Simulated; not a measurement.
Cell and atoms:

```
CELL_PARAMETERS angstrom
3.63425 0.00000 0.00000
0.00000 5.13960 0.00000
0.00000 0.00000 3.63425
ATOMIC_POSITIONS crystal
Sr 0.00000 0.50000 0.94163
O 0.50000 0.50000 0.50000
Sr 0.50000 0.00000 0.44163
O 0.00000 0.00000 0.00000
```

Q: Give a crystallographic description of this input.

A: The formula is SrO. The space group is Imm2 (No. 44); the lattice is body-centred orthorhombic. One cell contains 2 Sr, 2 O, 4 atoms in all. The polyhedra are SrO6 octahedra; they share corners and edges. Each Sr atom is coordinated by six O in a distorted octahedral arrangement at 2.42 to 2.72 Å. O is linked to six Sr in a distorted octahedral arrangement at 2.42 to 2.72 Å. The bonds build a three-dimensional framework.

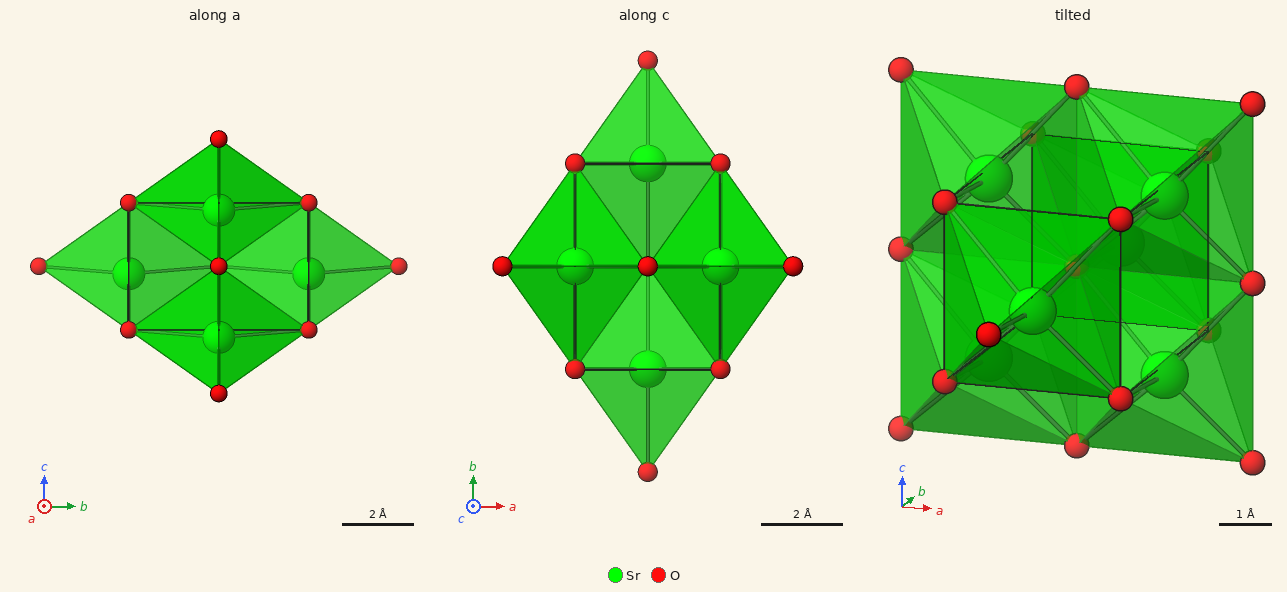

Crystal structure, polyhedral style, seen along the a axis, along the c axis and slightly off an axis. The frame is the conventional unit cell; atoms at its boundary are shown with their periodic copies. Some atoms of the next cells are drawn as well. Colours: strontium green, oxygen red.

The structure was taken from a structure as deposited in the Crystallography Open Database. The cell was then strained or its atoms displaced on purpose. It was run through an electronic-structure code as a DFT input.

Cost: the LDA single point behind this (2 atoms in its input) took 3 s (wall time) on one thread (processor not recorded). The program was a development build.
